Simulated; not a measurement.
**Field-gradient calculation, with input and output: Se**

Se (P1, 3 atoms in the cell), computed with DFT, PBEsol, PAW with the program's default frozen-core files, scalar-relativistic, no spin polarisation.

The structure derives from an entry of the Crystallography Open Database. It belongs to a series of runs on one base structure; here: equal xy, yz and zx shear strains of +2 %, PAW files. Figures and captions count atoms from 1; the log counts them from 0 in places.

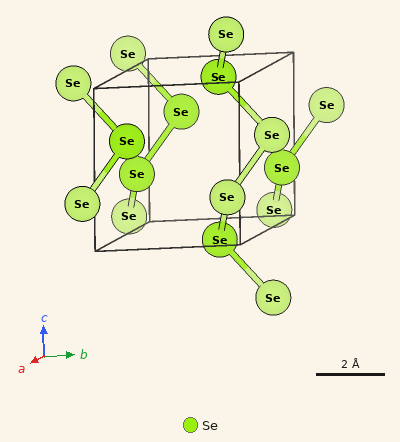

Figure 1. The structure as given in the input (ball-and-stick view of the cell of the calculation, seen slightly off an axis; neighbours outside the cell are drawn fainter). An atom can appear more than once, as a periodic image. Near neighbours in the periodic cell (some may lie outside the picture): Se has 2 Se at 2.35 to 2.42 Å.

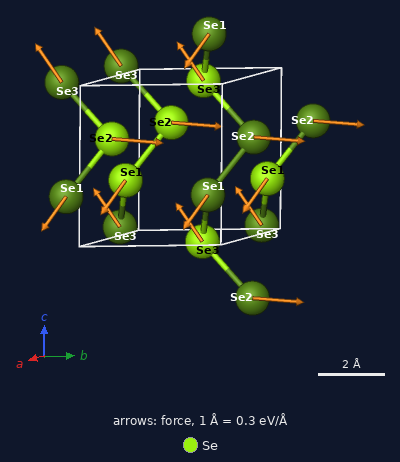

Figure 2. Forces on the atoms as orange arrows (ball-and-stick view of the cell of the calculation, seen at an oblique angle; neighbours outside the cell are drawn fainter; atoms are numbered from 1 in the order of the input). The largest act on Se2 (0.48 eV/Å); Se3 (0.44 eV/Å); Se1 (0.40 eV/Å). The geometry is not a stationary point of this energy.

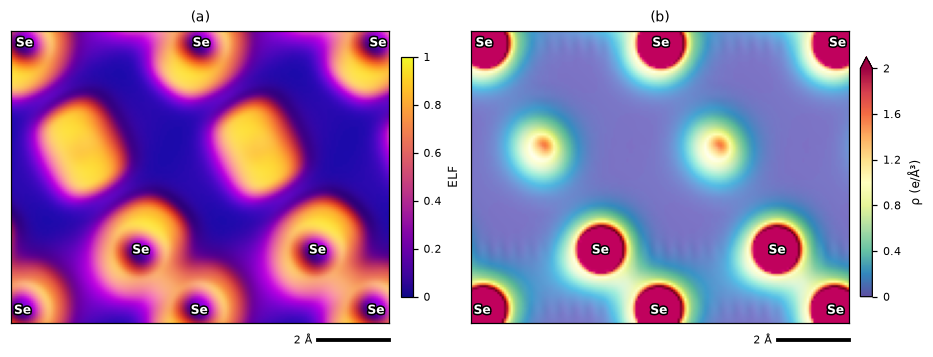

Figure 3. (a) electron localisation function; (b) valence charge density (pseudo) on the (110) plane of the conventional cell. The section cuts through Se sites. Se–Se (2.35 Å): ρ is about 0.68 e/Å³ halfway; the ELF peaks at about 0.70 between the atoms. Away from the nuclei the density in this plane falls to 0.02 e/Å³ at its lowest. The fields are those of the smooth PAW valence density.

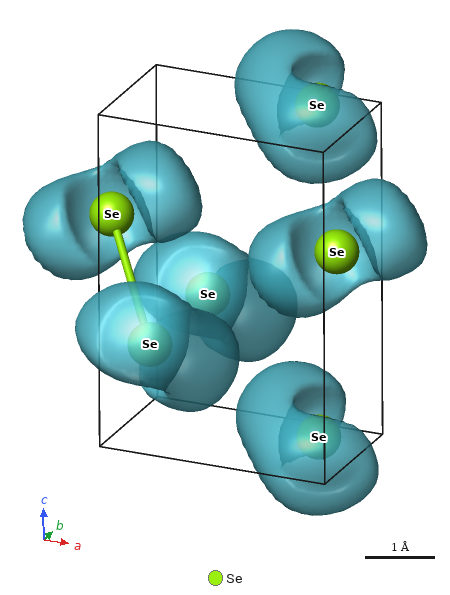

Figure 4. Isosurface of the ELF at 0.75 (cyan), seen slightly off an axis. Only the valence region is drawn (cores and ρ < 0.01 e/Å³ removed). Sticks mark near contacts. The outline is the cell set on symmetry axes. Values along some short contacts: Se–Se (2.35 Å): the ELF peaks at about 0.70 between the atoms. Se–Se (2.42 Å): the ELF peaks at about 0.70 between the atoms.

The input and output of the run follow.

### Input file
```yaml
crystal:
  lattice:
    - [4.3661999489, 0.0436619995, 0.0436619995]
    - [-2.1452875738, 3.759409074, 0.015981401]
    - [0.049536, 0.049536, 4.9536]
  atoms:
    - { symbol: Se, position: [0.2254, 0.0, 0.3333333333] }
    - { symbol: Se, position: [0.0, 0.2254, 0.6666666667] }
    - { symbol: Se, position: [0.7746, 0.7746, 0.0] }
kpoints:
  mp_grid: { grid: [6, 6, 5] }
scf:
  occupations: { method: fermi_dirac, width: 0.03 }
hamiltonian:
  xc: pbesol
  pseudopotentials: { kind: paw }
output:
  forces: true
  stress: true
  eigenvalues: true
  efg: { contact_densities: true }
  write_density: true
  write_potential: true
  elf: true
  volumetric_format: npy
```

Command:
```bash
dft run input.yaml --threads 1 --pin off --max-ram 6144MiB --backend cpu --events-out ev --progress --plain --runs-dir out
```

### Log
```
Engine: dft, aarch64-unknown-linux-gnu
Pseudopotentials: kind: paw
Pseudopotential: Se, paw, valence charge 16, recommended cutoff 420 eV (normal), Se.paw
Functional definition: PBEsol
  exchange = pbesol_x
  correlation = pbesol_c
Crystal: 3 atoms, lattice volume = 81.758 Å³
Basis set: ecut = 420 eV, 1589 PW (Γ), exchange–correlation on 60×60×72 points (8 copies of the dense FFT grid, shifted against one another)
Bands: 29, of which v1, the nominal top of the filled ones, is band 24 counted from 1 (23 counted from 0)
Symmetry: 1 space group operations
Space group: P1 (ITA 1), of the structure as read, at distance tolerance 4.3e-5 Å
k-points: 92 of 180 (time reversal used)
Non-local potential: Se, projectors of the file, l = 0: 2, l = 1: 2, l = 2: 3, l = 3: 1
PAW form: soft (Blöchl's): semilocal exchange-correlation on the pseudo side does not see the compensation charge
PAW frozen core: Se, regenerated for the run's functional, and the local potential with it (the file was generated under x = pbe(κ = 0.804, μ = 0.2195149727645171), c = pbe(β = 0.06672455060314922))
PAW one-centre angular grid: Se, 590 points (default); XC on 64 Gauss nodes
Initial density: superposition of atomic densities (neutral atoms: chi_scale 0, normalization atom), corrected by the library's trained network
Initial wavefunctions: pseudopotential atomic-orbital guess
Functional: x = pbesol(κ = 0.804, μ = 0.12345679012345678), c = pbesol(β = 0.046)
SCF iter   1: F=—  HF=-16272.534475 eV  |F-HF|=—  |Δ(HF+E_count)|=         —  Δρ=2.18e-3  dr2=2.81e-3  ethr=1.77e-3  ⟨swp⟩=6.1  Hψ=11521  notcnv=0
preconditioner: auto → Resta (q_TF=auto, 2.497 Å⁻¹)  ε∞=3.8  [insulator: Δε(μ)=1.075 eV  Ē_g=10.385 eV  σ=0.030 eV  W_gap=1.00  n_scr=20 (ndim 8)  ℏωp=17.4 eV  f_vac=0.096  D(μ)=0.00/eV (n_scr^D=0)  ε∞_Penn≈3.8]
SCF iter   2: F=—  HF=-16272.534229 eV  |F-HF|=—  |Δ(HF+E_count)|=   2.45e-4  Δρ=1.29e-3  dr2=1.02e-3  ethr=5.86e-6  ⟨swp⟩=3.0  Hψ=5890  notcnv=0  defer=83
SCF iter   3: F=—  HF=-16272.534692 eV  |F-HF|=—  |Δ(HF+E_count)|=   4.62e-4  Δρ=2.49e-4  dr2=6.99e-5  ethr=2.13e-6  ⟨swp⟩=2.0  Hψ=3790  notcnv=0  defer=83
SCF iter   4: F=—  HF=-16272.534758 eV  |F-HF|=—  |Δ(HF+E_count)|=   6.63e-5  Δρ=8.67e-5  dr2=9.33e-6  ethr=1.46e-7  ⟨swp⟩=2.0  Hψ=3323  notcnv=0  defer=83
SCF iter   5: F=—  HF=-16272.534770 eV  |F-HF|=—  |Δ(HF+E_count)|=   1.22e-5  Δρ=3.98e-5  dr2=2.41e-6  ethr=1.94e-8  ⟨swp⟩=2.0  Hψ=4793  notcnv=0  defer=83
SCF iter   6: F=—  HF=-16272.534770 eV  |F-HF|=—  |Δ(HF+E_count)|=   2.92e-7  Δρ=1.26e-5  dr2=1.38e-7  ethr=5.02e-9  ⟨swp⟩=2.0  Hψ=4793  notcnv=0  defer=83
SCF iter   7: F=-16272.534770 eV  HF=-16272.534770 eV  |F-HF|=9.22e-9  |Δ(HF+E_count)|=   2.07e-7  Δρ=2.68e-6  dr2=5.16e-9  ethr=2.08e-10  ⟨swp⟩=10.3  Hψ=17836  notcnv=0
SCF 1 converged in 7 iterations: F = -16272.534770 eV  dr2 = 5.16e-9
  greatest PAW one-centre occupation: 1.000 electrons in one spin orbital (limit 2), on the Se atom at site 1 (counted from 0), in its partial waves of l = 2
SCF converged after 7 iterations
Free energy (F): -16272.534770 eV
Harris-Foulkes:  -16272.534770 eV  (|F-HF|=9.22e-9)
Internal energy: -16272.534770 eV  (E = F + TS)
E sigma→0 (E₀):  -16272.534770 eV
Fermi energy:    7.260960 eV
--- Per-component energies (eV) ---
  E_band       = -1233.051736
  E_kinetic    = 351.683015
  E_local      = -7748.860606  (includes V_loc(G=0)·N_el)
  E_nonlocal   = -1774.081889
  E_hartree    = 3790.216548
  E_xc         = -308.025702
  E_vxc        = -291.568275  (∫ρ·V_xc dr)
  E_paw        = -5605.488150  (= ΣΔE_a)
  E_vpaw       = 649.344487  (= ΣTr[D̂ρ^β])
  E_aug_tail   = -0.001814  (compensation charges beyond the density's cutoff)
  E_ewald      = -4981.001523
  E_core_change = 3.025351  (= ΣΔE_core)
  E_smearing   = -0.000000  (= −TS)
  E_closure    = 0.000000  (closes the sum)
  Σ components = -16272.534770   (vs F -16272.534770, Δ=0.00e0)
--- Forces (eV/Å), atoms counted from 1 ---
  atom   1  Se     0.21331108    -0.15291451    -0.30716286
  atom   2  Se    -0.24000365     0.41332554    -0.04396142
  atom   3  Se     0.02669179    -0.26040964     0.35112430
  max |Σ_I F_I| component: 1.39e-6 eV/Å
--- Stress (GPa, compression-positive) ---
       -0.616206      -0.667042      -1.323838
       -0.667042       0.202931      -0.948857
       -1.323838      -0.948856       1.289672
  P = ⅓ Tr σ = 0.2921 GPa (2.921 kbar)
--- PAW observables at the nuclei: V_zz in 10²¹ V/m², potentials from the cell's mean, atoms counted from 1 ---
  atom   1  Se V_zz =   -51.680785   η = 0.3300   by run symmetry: allowed
            electrostatic potential = -4707.472597 V   contact ρ = 262420.774542 e/Å³
  atom   2  Se V_zz =   -49.048371   η = 0.3570   by run symmetry: allowed
            electrostatic potential = -4707.433178 V   contact ρ = 262420.676371 e/Å³
  atom   3  Se V_zz =   -51.221098   η = 0.3313   by run symmetry: allowed
            electrostatic potential = -4707.470814 V   contact ρ = 262420.466890 e/Å³
--- Band table (eV; the first three rows and the last of 92) ---
  k-point 0: bands = ["-41.5443", "-41.5227", "-41.4939", "-41.4707", "-41.4679", "-41.4291", "-41.3400", "-41.2922", "-41.2907", "-41.2869", "-41.2521", "-41.2445", "-41.2409", "-41.2009", "-41.1894", "-9.1009", "-5.0531", "-4.8752", "2.8957", "2.9105", "3.0286", "4.6950", "4.7365", "6.3669", "8.4395", "8.7615", "8.9649", "12.6784", "13.1624"]
  k-point 1: bands = ["-41.5475", "-41.5205", "-41.4904", "-41.4723", "-41.4650", "-41.4336", "-41.3400", "-41.2922", "-41.2907", "-41.2868", "-41.2513", "-41.2446", "-41.2408", "-41.2014", "-41.1893", "-8.9120", "-6.2811", "-3.6994", "2.4466", "3.0895", "3.2109", "4.7614", "5.0668", "6.0790", "8.1566", "8.4472", "8.6126", "13.4960", "13.5362"]
  k-point 2: bands = ["-41.5515", "-41.5183", "-41.4837", "-41.4744", "-41.4577", "-41.4445", "-41.3400", "-41.2922", "-41.2908", "-41.2866", "-41.2499", "-41.2447", "-41.2407", "-41.2021", "-41.1892", "-8.3615", "-7.4361", "-2.8395", "1.9784", "3.2967", "3.3754", "5.0123", "5.4744", "5.5790", "7.7805", "8.0886", "8.1633", "13.0205", "13.7268"]
  k-point 91: bands = ["-41.5514", "-41.5181", "-41.4835", "-41.4743", "-41.4577", "-41.4445", "-41.3400", "-41.2920", "-41.2910", "-41.2865", "-41.2505", "-41.2448", "-41.2405", "-41.2029", "-41.1883", "-7.9317", "-7.1183", "-3.8766", "0.9146", "2.0848", "2.6814", "4.8000", "5.2914", "6.5396", "8.4998", "9.3962", "9.9259", "12.9223", "14.5416"]
```

### File rho_z.tsv
```
# z_ang	rho[e/angstrom^3]
# format = dft-planar-average/11
# lattice	4.366199949	0.043661999	0.043661999
# lattice	-2.145287574	3.759409074	0.015981401
# lattice	0.049536000	0.049536000	4.953600000
# sites	3
# site	34	1.000653468	0.026353415	1.661041415
# site	34	-0.450523819	0.880394805	3.306002208
# site	34	1.720318726	2.945858854	0.046199778
0.000000	1.200058e0
0.137614	1.052413e0
0.275228	7.377261e-1
0.412841	4.649076e-1
0.550455	3.102538e-1
0.688069	2.448681e-1
0.825683	2.282840e-1
0.963296	2.448360e-1
1.100910	3.101682e-1
1.238524	4.647534e-1
1.376138	7.375102e-1
1.513751	1.052167e0
1.651365	1.199819e0
1.788979	1.051915e0
1.926593	7.369995e-1
2.064206	4.640905e-1
2.201820	3.095522e-1
2.339434	2.443896e-1
2.477048	2.279775e-1
2.614661	2.446003e-1
2.752275	3.099682e-1
2.889889	4.646568e-1
3.027503	7.376031e-1
3.165116	1.052444e0
3.302730	1.200214e0
3.440344	1.052380e0
3.577958	7.374815e-1
3.715572	4.644929e-1
3.853185	3.097826e-1
3.990799	2.444112e-1
4.128413	2.277996e-1
4.266027	2.442483e-1
4.403640	3.094787e-1
4.541254	4.641105e-1
4.678868	7.371187e-1
4.816482	1.052111e0
```

### File v_z.tsv
```
# z_ang	v_es[eV]	v_tot[eV]
# format = dft-planar-average/11
# xc	pbesol
# density_cutoff_ev	1680
# datasets	Se=:simpson_from_first_knot:soft:shift=-935943
# lattice	4.366199949	0.043661999	0.043661999
# lattice	-2.145287574	3.759409074	0.015981401
# lattice	0.049536000	0.049536000	4.953600000
# sites	3
# site	34	1.000653468	0.026353415	1.661041415
# site	34	-0.450523819	0.880394805	3.306002208
# site	34	1.720318726	2.945858854	0.046199778
0.000000	5.945243e0	-3.492886e0
0.137614	5.946858e0	-3.459653e0
0.275228	5.949946e0	-3.355782e0
0.412841	5.966523e0	-3.205030e0
0.550455	6.042447e0	-3.012671e0
0.688069	6.164577e0	-2.828389e0
0.825683	6.217755e0	-2.759463e0
0.963296	6.162353e0	-2.829411e0
1.100910	6.038117e0	-3.014753e0
1.238524	5.960384e0	-3.208081e0
1.376138	5.942525e0	-3.359837e0
1.513751	5.938884e0	-3.464763e0
1.651365	5.937550e0	-3.498557e0
1.788979	5.930646e0	-3.456139e0
1.926593	5.926916e0	-3.343338e0
2.064206	5.939121e0	-3.185617e0
2.201820	6.013411e0	-2.988336e0
2.339434	6.136277e0	-2.800407e0
2.477048	6.191846e0	-2.729610e0
2.614661	6.139916e0	-2.799951e0
2.752275	6.019969e0	-2.987205e0
2.889889	5.947189e0	-3.183430e0
3.027503	5.934587e0	-3.338840e0
3.165116	5.935888e0	-3.447877e0
3.302730	5.938566e0	-3.485969e0
3.440344	5.934334e0	-3.447794e0
3.577958	5.931697e0	-3.338887e0
3.715572	5.943374e0	-3.183729e0
3.853185	6.015785e0	-2.987580e0
3.990799	6.135993e0	-2.800157e0
4.128413	6.188827e0	-2.729423e0
4.266027	6.134764e0	-2.799555e0
4.403640	6.013879e0	-2.986639e0
4.541254	5.941815e0	-3.182892e0
4.678868	5.931765e0	-3.339233e0
4.816482	5.937248e0	-3.450819e0
```

### Summary

```csv
quantity,value
outcome,converged
space group (tolerance 0.01 Å),P1 (1)
electrons treated,48
free energy,−16272.5348 eV
Fermi energy,7.261 eV
pressure,0.29 GPa
field gradient V_zz (10²¹ V/m²),"Se −51.68, Se −49.05, Se −51.22"
largest force (length of the vector),0.480 eV/Å
hardware,"1 thread of Arm Neoverse V1, 24 GiB of memory available, shared host"
wall time,28 s
peak memory,0.43 GiB
```
